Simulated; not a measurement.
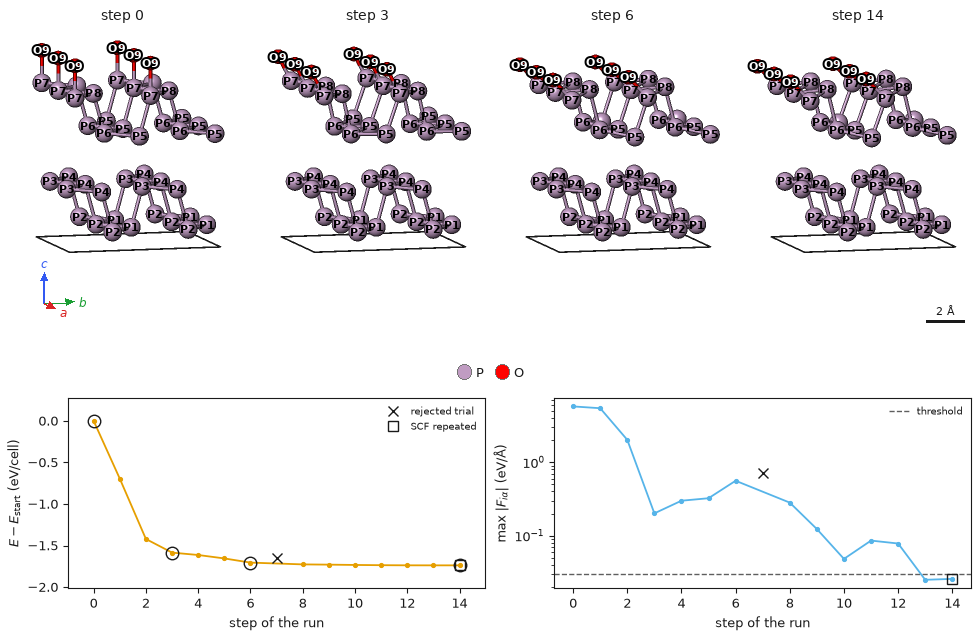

Frames of a constrained relaxation of a slab of composition P₈O (cut from the Cmce phase), marked on the history of the run. A ball-and-stick model of the 2 × 2 repeat of the cell, outlined in the plane, without the vacuum, seen slightly off an axis.

Case: O put at a top P site. The slab is the (0 1 0) face of P with O on it. 4 atoms are held fixed.

All numbers below come from an electronic-structure code, DFT PBE+D3(BJ), scalar-relativistic, plane waves, PAW.

Input
```yaml
crystal:
  lattice:
    - [3.3225243309, 0.0, 0.0]
    - [0.0, 4.1668622004, 0.0]
    - [0.0, 0.0, 26.2641153283]
  atoms:
    - { symbol: P, position: [0.5, 0.9280971962, 0.3236354964] }
    - { symbol: P, position: [0.0, 0.5719028038, 0.3236354964] }
    - { symbol: P, position: [0.5, 0.0719028038, 0.4061950989] }
    - { symbol: P, position: [0.0, 0.4280971962, 0.4061950989] }
    - { symbol: P, position: [0.0, 0.9278178076, 0.5173263509] }
    - { symbol: P, position: [0.5, 0.5721821924, 0.5173263509] }
    - { symbol: P, position: [0.0, 0.0732359302, 0.5997013578] }
    - { symbol: P, position: [0.5, 0.4267640698, 0.5997013578] }
    - { symbol: O, position: [0.0, 0.0732359302, 0.6659514476] }
basis:
  ecutwfc: 420
kpoints:
  mp_grid: { grid: [9, 7, 1] }
hamiltonian:
  xc: pbe
  dispersion: d3bj
scf:
  occupations: { method: gaussian, width: 0.1 }
output:
  forces: true
  eigenvalues: true
relax:
  adjacent_minimum: "off"
  f_tol: 0.03
  max_steps: 70
  constraints: [{ sites: [0, 1, 2, 3] }]
efield:
  axis: 3
  dipole_correction: true
  ramp_width: 0.04
```

Launched with:
```bash
dft run input.yaml --threads 1 --pin off --max-ram 2560MiB --backend cpu --events-out ev --progress --plain --runs-dir out
```

Describe the path.

Answer. O9 moves most: 1.34 Å at 53° to the normal (−c side). By element the largest moves are O 1.34 Å, P 0.23 Å. The lattice vectors keep their values. Near-neighbour distances that change, for instance: P7–O9 1.740 → 1.523 Å, P6–P8 2.247 → 2.270 Å, P5–P7 2.247 → 2.229 Å, P7–P8 2.220 → 2.209 Å. Among the angles between lasting bonds that change: P5–P7–O9 164.4° → 115.0°, P8–P7–O9 90.0° → 109.1°, P5–P7–P8 100.3° → 112.3°. The energy falls by 1.739 eV per cell of the calculation in 12 accepted moves (14 points after the start). The largest force component left free by the constraints goes from 5.8 to 0.026 eV/Å. The line search rejected the trial step at point 7 of the run, counted from 0. 1 step only repeated the SCF at the same geometry. From step 0 to 3: O9 moves most (0.57 Å), energy −1.586 eV per cell of the calculation. From step 3 to 6: O9 moves most (0.46 Å), energy −0.120 eV per cell of the calculation. From step 6 to 14: P5 moves most (0.45 Å), energy −33.0 meV per cell of the calculation.

Limits of the set-up: the periodic images lie only 3.3 Å apart, so the values are limited by the cell's size.

The PBE+D3(BJ) relaxation behind this (9 atoms in its input) needed 12 min of wall time on one thread of Intel Xeon at 2.5 GHz (Skylake/Cascade Lake), with a peak memory of 0.59 GiB. The host was shared, so the time is rough. The program was a development build.
